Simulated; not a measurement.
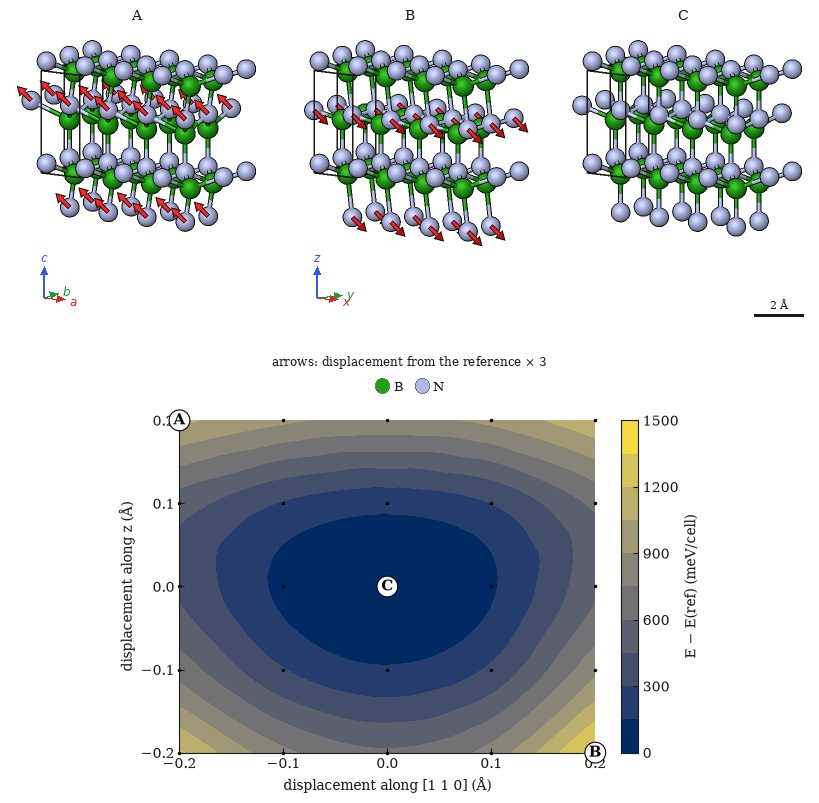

A crystal of BN (P6_3mc): an N atom (one in each cell of 4 atoms) is moved over the plane of the Cartesian directions [1 1 0] and z, all else fixed. The map is interpolated between the computed points (dots). The lettered frames are marked on it. The picture is a ball-and-stick view of the cell of the calculation, repeated 4 × 2 × 1 with one cell outlined, seen nearly along the normal of the scanned plane. Red arrows: displacements from the reference.

All numbers below come from DFT PBEsol, scalar-relativistic, plane waves, PAW. (plane-wave cutoff 650 eV; k-point mesh 12 × 12 × 6; occupations gaussian; smearing width 0.05 eV; no spin polarisation). Energies (free energies at the smearing named) are counted from the cell as listed in its source, which wasn't relaxed.

Describe the energy landscape.

In pairs of (displacement along [1 1 0] (Å); displacement along z (Å)): the lowest computed point lies at (0.00, 0.00) (0 meV/cell), the highest at (0.20, −0.20) (1430 meV/cell).  Over the ranges scanned the energy rises more along the second axis, the displacement along z. The frames lie at A (−0.20, 0.20): 1082 meV/cell, B (0.20, −0.20): 1430 meV/cell, C (0.00, 0.00): 0 meV/cell.

Time and hardware: 25 of the runs behind this (PBEsol single point; inputs of 4 atoms) needed 7.2 to 52 s of wall time each (median 29 s), on one thread of Intel Xeon at 2.7 GHz. Launch command: `dft run input.yaml --threads 1 --pin off --max-ram 2560MiB --backend cpu --events-out ev --progress --plain --runs-dir out`. The hosts were shared, so the times are rough. The program was a development build.
